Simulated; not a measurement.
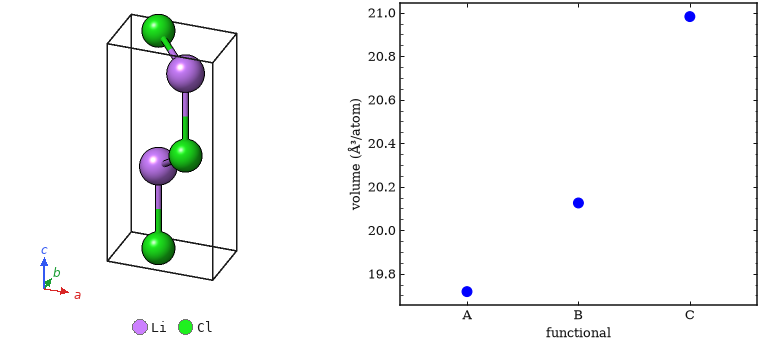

Plotted: volume by functional for LiCl, space group P6_3mc (No. 186). The labels are replaced by letters. In alphabetical order the cases are: PBE; PBE+D3(BJ); PBEsol. The conventional cell is drawn beside the plot.

Cell as given: a = 3.925 Å, b = 3.925 Å, c = 6.357 Å, α = 90.00°, β = 90.00°, γ = 120.00°; 4 atoms.

How it was computed, with an electronic-structure code: volume and cell lengths of one structure relaxed by several density functionals; plane waves with PAW datasets, Γ-centred k mesh. All runs: no spin polarisation.

| setting | value |
| --- | --- |
| occupations | Gaussian |
| smearing width | 0.02 eV |

The space group named is that of the starting cell.

> Which letter stands for which functional?

A: PBE+D3(BJ) (19.7 Å³/atom); B: PBEsol (20.1 Å³/atom); C: PBE (21.0 Å³/atom).

Note: odd k mesh can miss points on the zone edge.

Run times: 3 of the runs behind this (inputs of 4 atoms) took 2.2 to 19 s of wall time each, on 1 to 4 threads of Intel Xeon Platinum 8559C (Emerald Rapids), where recorded. Some hosts were shared, so the times are rough. The program was a development build.
